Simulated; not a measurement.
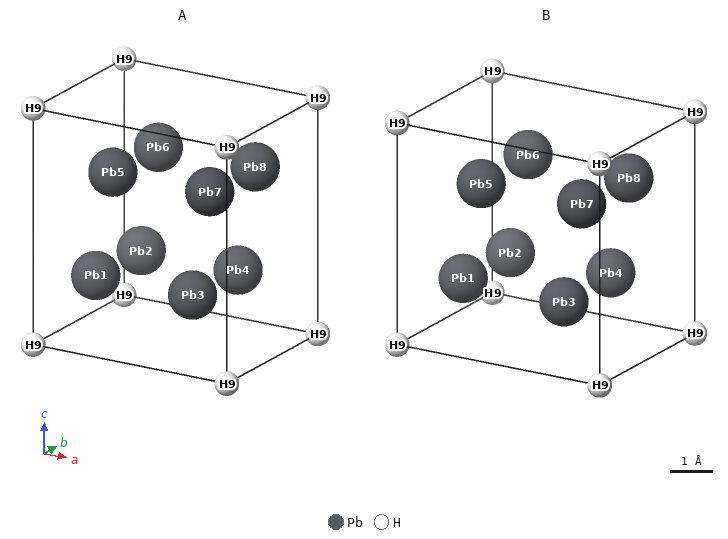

Two geometries of a crystal of HPb₈ (set up in P-3m1) (coarse preliminary run), drawn at one scale. One is the start of a relaxation, the other its converged end. Style: ball-and-stick. Shown: the cell of the calculation, slightly off an axis.

The calculation used an electronic-structure code, DFT PBE, scalar-relativistic, plane waves, PAW. Settings: plane-wave cutoff 420 eV; k-point mesh 3 × 3 × 4; occupations gaussian; smearing width 0.1 eV; no spin polarisation; cell and atoms relaxed; force threshold 0.0325 eV/Å; at most 70 steps.

Question: Which of the two is the end point?

Answer: Structure B is the relaxed one. Case: 1 H put on empty site 1 of 4 host cells, relaxed. The largest moves relative to the cell, 0.068 Å, are those of Pb3 and Pb6. Pb3 goes along −c. H stays in place. The drawn cell changes as follows: a = b 7.084 → 7.408 Å (+4.6 %), c 5.849 → 5.488 Å (−6.2 %); the volume changes by +2.6 %. The space group stays P-3m1 (No. 164). Over 5 accepted moves (6 points after the start) the energy falls by 0.179 eV per cell of the calculation. The largest force component goes from 0.056 to 0.017 eV/Å. The pressure goes from 1.12 to −0.04 GPa. At 1 point the geometry stayed and the basis and grid were re-selected for the new cell (energy shift of 1.6 meV per cell of the calculation at most each time). The run took 28 s on 2 threads of INTEL(R) XEON(R) PLATINUM 8581C CPU @ 2.10GHz (Emerald Rapids) (shared host), peak memory 0.69 GiB.

Limits of the set-up: without a dispersion correction the spacing of layers or molecules that only dispersion holds together is unreliable.
